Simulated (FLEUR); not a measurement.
# TiSi: 7 runs along one coordinate

System: TiSi (Amm2, 2 atoms in the cell).
Method: Kohn-Sham DFT of a periodic cell, PBEsol, all-electron, no spin polarisation (FLEUR MaX-R8.1 (later development tree)).

The 7 runs differ only in the geometry, by an even scaling of the cell at fixed fractional positions. The structure derives from a Materials Project entry.

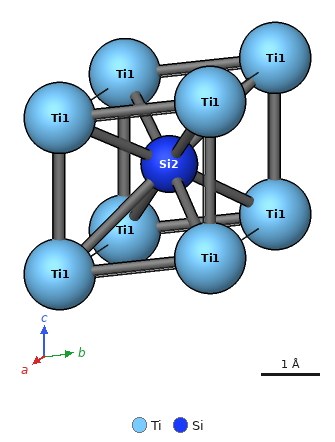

Figure 1. The structure of run 4 (ball-and-stick view of the cell of the calculation, seen slightly off an axis; atoms are numbered from 1 in the order of the input). An atom can appear more than once, as a periodic image.

**Input of run 4**
```
<?xml version="1.0" encoding="UTF-8" standalone="no"?>
<fleurInput fleurInputVersion="0.39">
   <comment>
      TiSi                                                                                                
   </comment>
   <calculationSetup>
      <cutoffs Kmax="4.69" Gmax="14.5" GmaxXC="14.5" numbands="0"/>
      <scfLoop itmax="60" minDistance="0.00001" maxIterBroyd="15" imix="Anderson" alpha="0.05" precondParam="0.0" spinf="2.0" sdNocoIR="T"/>
      <coreElectrons ctail="T" frcor="F" kcrel="0" coretail_lmax="0"/>
      <xcFunctional name="PBEs" relativisticCorrections="F"/>
      <magnetism jspins="1"/>
      <soc l_soc="F" theta="0.0" phi="0.0" spav="F"/>
      <expertModes spex="0" secvar="F"/>
      <geometryOptimization l_f="T" forcealpha="1.0" forcemix="BFGS" epsdisp="0.0005" epsforce="0.0002"/>
      <ldaU l_linMix="F" mixParam="0.05" spinf="1.0"/>
   </calculationSetup>
   <cell>
      <bzIntegration valenceElectrons="24.0" mode="hist" fermiSmearingEnergy="0.00183747">
         <kPointListSelection listName="default-1"/>
         <!-- k-points included here -->
         <xi:include xmlns:xi="http://www.w3.org/2001/XInclude" href="kpts.xml"> </xi:include>
      </bzIntegration>
      <!-- symmetry operations included here -->
      <xi:include xmlns:xi="http://www.w3.org/2001/XInclude" href="sym.xml"> </xi:include>
      <bulkLattice scale="1.0">
         <bravaisMatrix>
            <row-1>    7.1789731713230447     0.0000000000000000     0.0000000000000000</row-1>
            <row-2>    0.0000000000000000     3.4141625201364461     4.0430331387853320</row-2>
            <row-3>    0.0000000000000000    -3.4141625201364461     4.0430331387853320</row-3>
         </bravaisMatrix>
      </bulkLattice>
   </cell>
   <atomSpecies>
      <species name="Titanium (Ti)" element="Ti" atomicNumber="22">
         <mtSphere radius="2.36" gridPoints="807" logIncrement="0.015"/>
         <atomicCutoffs lmax="10" lnonsphr="10"/>
         <electronConfig flipSpins="F">
            <coreConfig>(1s1/2) (2s1/2) (2p1/2) (2p3/2)</coreConfig>
            <valenceConfig>(3s1/2) (3p1/2) (3p3/2) (4s1/2) (3d3/2) (3d5/2)</valenceConfig>
            <stateOccupation state="(3d3/2)" spinUp="0.400000" spinDown="0.400000"/>
            <stateOccupation state="(3d5/2)" spinUp="0.600000" spinDown="0.600000"/>
         </electronConfig>
         <energyParameters s="4" p="4" d="3" f="4"/>
         <lo type="SCLO" l="0" n="3" eDeriv="0"/>
         <lo type="SCLO" l="1" n="3" eDeriv="0"/>
         <lo type="SCLO" l="1" n="3" eDeriv="1"/>
         <lo type="SCLO" l="2" n="3" eDeriv="2"/>
         <lo type="SCLO" l="3" n="4" eDeriv="2"/>
      </species>
      <species name="Silicon (Si)" element="Si" atomicNumber="14">
         <mtSphere radius="2.09" gridPoints="711" logIncrement="0.016"/>
         <atomicCutoffs lmax="9" lnonsphr="9"/>
         <electronConfig flipSpins="F">
            <coreConfig>(1s1/2)</coreConfig>
            <valenceConfig>(2s1/2) (2p1/2) (2p3/2) (3s1/2) (3p1/2) (3p3/2)</valenceConfig>
            <stateOccupation state="(3p1/2)" spinUp="0.333333" spinDown="0.333333"/>
            <stateOccupation state="(3p3/2)" spinUp="0.666667" spinDown="0.666667"/>
         </electronConfig>
         <energyParameters s="3" p="3" d="3" f="4"/>
         <lo type="SCLO" l="0" n="2" eDeriv="0"/>
         <lo type="SCLO" l="1" n="2" eDeriv="0"/>
         <lo type="SCLO" l="2" n="3" eDeriv="2"/>
         <lo type="SCLO" l="3" n="4" eDeriv="2"/>
      </species>
   </atomSpecies>
   <atomGroups>
      <atomGroup species="Titanium (Ti)">
         <relPos label="                   1">.0000000000 .0448360000 .0448360000</relPos>
         <force calculate="T" relaxXYZ="TTT"/>
      </atomGroup>
      <atomGroup species="Silicon (Si)">
         <relPos label="                   2">1.000/2.000 -.4433360000 -.4433360000</relPos>
         <force calculate="T" relaxXYZ="TTT"/>
      </atomGroup>
   </atomGroups>
   <output dos="F" band="F" slice="F">
      <checks vchk="F" cdinf="F"/>
      <bandDOS minEnergy="-.5*Htr" maxEnergy="0.5*Htr" sigma="0.015" storeEVData="T"/>
      <vacuumDOS vacdos="F" integ="F" star="F" nstars="0" locx1="0.0" locy1="0.0" locx2="0.0" locy2="0.0" nstm="0" tworkf="0.0"/>
      <unfoldingBand unfoldBand="F" supercellX="1" supercellY="1" supercellZ="1"/>
      <plotting iplot="0" polar="F">
         <plot TwoD="T" vec1="  1.0  0.0  0.0" vec2="  0.0  1.0  0.0" vec3="  0.0  0.0  1.0" zero="  0.0  0.0  0.0" file="plot"/>
      </plotting>
      <chargeDensitySlicing numkpt="0" minEigenval="0.0" maxEigenval="0.0" nnne="0" pallst="F"/>
      <specialOutput eonly="F"/>
      <moessbauerParams electricFieldGradient="T" isomerShift="T" coreHyperfine="T" valenceHyperfine="T"/>
      <magneticCircularDichroism mcd="F" energyLo="-10.0" energyUp="0.0"/>
   </output>
  <!-- We include the file relax.xml here to enable relaxations (see documentation) -->
  <xi:include xmlns:xi="http://www.w3.org/2001/XInclude" href="relax.xml"> <xi:fallback/> </xi:include>
</fleurInput>
```

Command:
```bash
inpgen -f crystal.txt -profile fastHighL; fleur_MPI
```

Lattice vectors (Å) and fractional positions of run 4:
```
   3.798949    0.000000    0.000000
   0.000000    1.806697    2.139481
   0.000000   -1.806697    2.139481
Ti  0.000000  0.044836  0.044836
Si  0.500000  0.556664  0.556664
```

Run 3 has the same physical settings and fractional positions; its lattice vectors (Å) are:
```
   3.773452    0.000000    0.000000
   0.000000    1.794571    2.125122
   0.000000   -1.794571    2.125122
```

**Results, with one run withheld**

```tsv
run	volume per atom (Å³)	free energy per atom, from the lowest run given (meV)
1	13.803	5.34
2	14.097	0.00
3	14.391	?
4	14.684	6.19
5	14.978	16.66
6	15.272	31.40
7	15.566	49.98
```

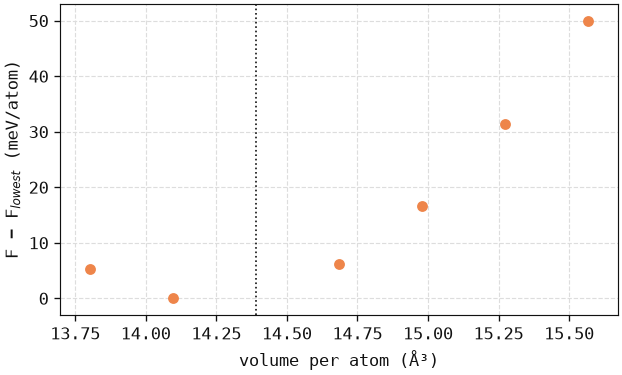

Figure 2. Free energy per atom of the runs given; the dotted line marks run 3.

Estimate the energy of run 3 from the others.

A cubic polynomial in V^(−2/3) (the Birch–Murnaghan form), fitted to the 6 runs given, misses them by at most 0.01 meV per atom. With x = V^(−2/3) − 0.16656 Å⁻², it reads F = 6.9684 − 3879.8 x + 5.0522e+05 x² + 65520 x³ (meV per atom). At run 3 it gives 0.48 meV per atom, and the run itself gives 0.47. The fit has its minimum at 14.217 Å³ per atom, where V d²F/dV² gives 147 GPa. Cell shape and fractional positions are held, so this is the stiffness under even scaling; the relaxed bulk modulus wasn't computed.

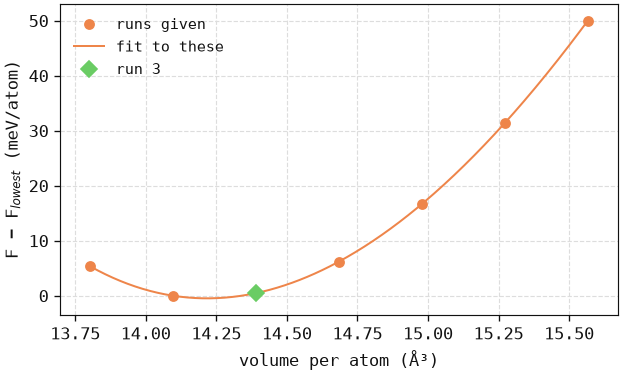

Figure 3. The fit and the withheld run.

**Output (run 3)**
```
Welcome to FLEUR        (www.flapw.de)
      MaX-Release 8.1          (www.max-centre.eu)

 ========== k-point set info ==========
 Selected k-point list: default-1
 k-point list type: mesh
 7 x 10 x 10
 Number of k points: 124

 ------------Calculation Setup---------------------------
 Number of MPI-tasks      :            1
 Number of PE/node        :            1
 Number of OMP-threads    :            1
 Most efficient MPI parallelization for:
           1           2           4          31          62         124
 Additional eigenvalue parallelization possible
 Number of basis functions:          426
 Approximate size of matrices (H+S) per k-point:         0.005 GB
 --------------------------------------------------------

 Iteration:     1   Distance:       7.66342971 me/bohr^3

 Iteration:     2   Distance:       7.12237391 me/bohr^3

 Iteration:     3   Distance:       3.19912794 me/bohr^3

 Iteration:     4   Distance:       1.75703428 me/bohr^3

 Iteration:     5   Distance:       1.31077927 me/bohr^3

 Iteration:     6   Distance:       0.33903857 me/bohr^3

 Iteration:     7   Distance:       0.33147735 me/bohr^3

 Iteration:     8   Distance:       0.02207759 me/bohr^3

 Iteration:     9   Distance:       0.02157425 me/bohr^3

 Iteration:    10   Distance:       0.00620338 me/bohr^3

 Iteration:    11   Distance:       0.00171858 me/bohr^3

 Iteration:    12   Distance:       0.00046110 me/bohr^3

 Iteration:    13   Distance:       0.00006417 me/bohr^3

 Iteration:    14   Distance:       0.00006625 me/bohr^3

 Iteration:    15   Distance:       0.00002556 me/bohr^3

 Iteration:    16   Distance:       0.00002070 me/bohr^3

 Iteration:    17   Distance:       0.00000775 me/bohr^3

 ********************************************************************
 Run finished successfully
 Stop message:
   all done
 ********************************************************************
```

Wall-clock times with 2 atoms in the input: PBEsol equation of state (6 runs), 98 s to 1.8 min each; PBEsol single point, 3.5 min. They ran on one thread of AMD EPYC 9R45 (Zen 5). The times give a sense of scale, and aren't a controlled comparison. The hosts were shared with other jobs, which can slow a run.
